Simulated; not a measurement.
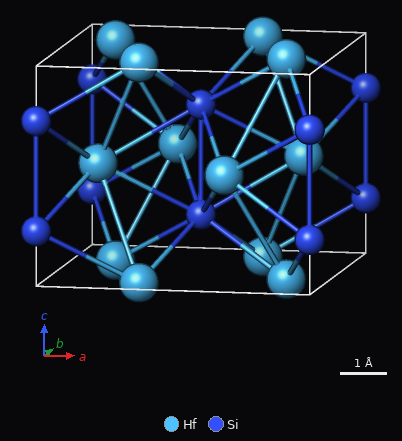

Lattice vibrations of solid Hf₂Si relaxed at 25 GPa, at the zone centre. Style: ball-and-stick. Shown: the conventional cell (2 times the calculation's cell), slightly off an axis. Lengths and directions refer to the drawn axes.

Computed with DFT LDA, scalar-relativistic, plane waves, PAW. (plane-wave cutoff 420 eV; k-point mesh 10 × 10 × 10; occupations fermi dirac; smearing width 0.15 eV; target pressure 25 GPa; no spin polarisation)

The frequencies depend somewhat on the k-mesh and the smearing.

Q: List the optical modes.

A: The calculation's cell holds 6 atoms, so there are 15 optical modes, in 11 levels. The optical modes span 2E_u + 2E_g + 2A₂g + B₁u + B₂g + A₁g + B₁g + A₂u. No level is unstable.

```json
{"level": "1", "symmetry": "E_u", "frequency (cm⁻¹)": "130", "activity": "infrared-active"}
{"level": "2", "symmetry": "E_g", "frequency (cm⁻¹)": "131", "activity": "Raman-active"}
{"level": "3", "symmetry": "A₂g", "frequency (cm⁻¹)": "150", "activity": "silent"}
{"level": "4", "symmetry": "B₁u", "frequency (cm⁻¹)": "159", "activity": "silent"}
{"level": "5", "symmetry": "B₂g", "frequency (cm⁻¹)": "167", "activity": "Raman-active"}
{"level": "6", "symmetry": "A₁g", "frequency (cm⁻¹)": "180", "activity": "Raman-active"}
{"level": "7", "symmetry": "B₁g", "frequency (cm⁻¹)": "183", "activity": "Raman-active"}
{"level": "8", "symmetry": "A₂u", "frequency (cm⁻¹)": "315", "activity": "infrared-active"}
{"level": "9", "symmetry": "E_u", "frequency (cm⁻¹)": "409", "activity": "infrared-active"}
{"level": "10", "symmetry": "E_g", "frequency (cm⁻¹)": "415", "activity": "Raman-active"}
{"level": "11", "symmetry": "A₂g", "frequency (cm⁻¹)": "447", "activity": "silent"}
```

In this calculation the crystal has no gap, so free carriers would screen its infrared response.

The displacement patterns (one member of each degenerate set), 6 of the levels:

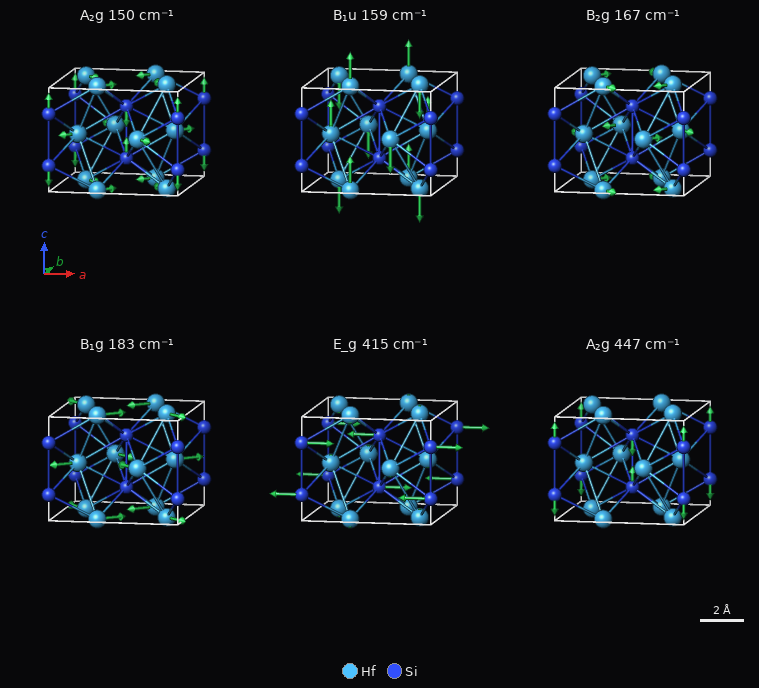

Time and hardware: the LDA phonon run behind this took 25 min of wall time on 2 threads of virtual AMD Turin (Zen 5), with a peak memory of 3.5 GiB. The command was `dft run input.yaml --threads 2 --pin off --max-ram 6144MiB --backend cpu --events-out ev --progress --plain --runs-dir out`. The host was shared with other jobs. The program was a development build.
